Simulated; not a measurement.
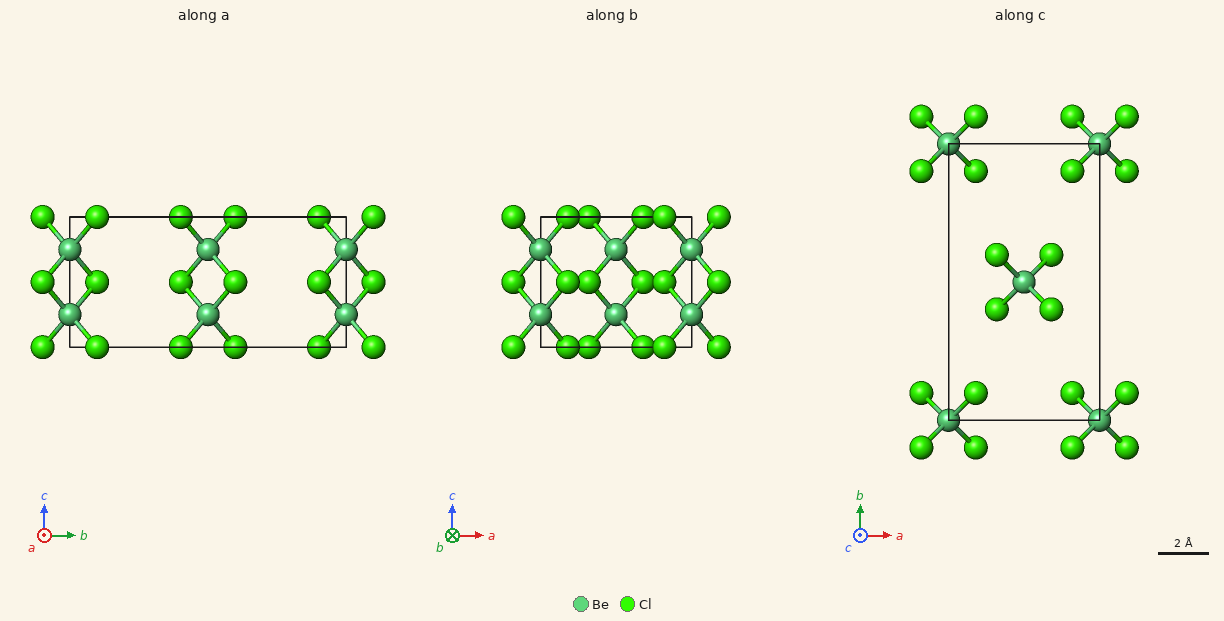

Crystal structure, ball-and-stick style, seen along the a axis, along the b axis and along the c axis. The parallelepiped is the conventional unit cell. Some atoms of the next cells are drawn as well.

The lattice constants are a = 6.092 Å, b = 11.154 Å, c = 5.252 Å, α = 90.00°, β = 90.00°, γ = 90.00°.

The composition is BeCl$_{2}$.

Q: Which of the Bravais lattices applies?

A: Body-centred orthorhombic.

Q: Name the space group.

A: Ibam (No. 72), with Be on 4a and Cl on 8j.

Q: How is Cl coordinated?

A: Two Be in a bent arrangement at about 2.0 Å.

Q: To which atoms is each Be bonded?

A: Each Be has four Cl in a distorted tetrahedral arrangement at about 2.0 Å.

Q: Does the bonding give isolated units, chains, sheets or a framework?

A: The bonds build BeCl2 chains along [001].

The structure comes from a structure as deposited in the Crystallography Open Database. What is shown is the relaxed result from the program, DFT PBE, scalar-relativistic, plane waves, PAW.

Timing: a run of the PBE cell relaxation behind this (6 atoms in its input) took 82 s (wall time) on one thread of Intel Xeon Platinum 8488C (Sapphire Rapids), with a peak memory of 0.55 GiB. The host was shared with other jobs. The program was a development build.
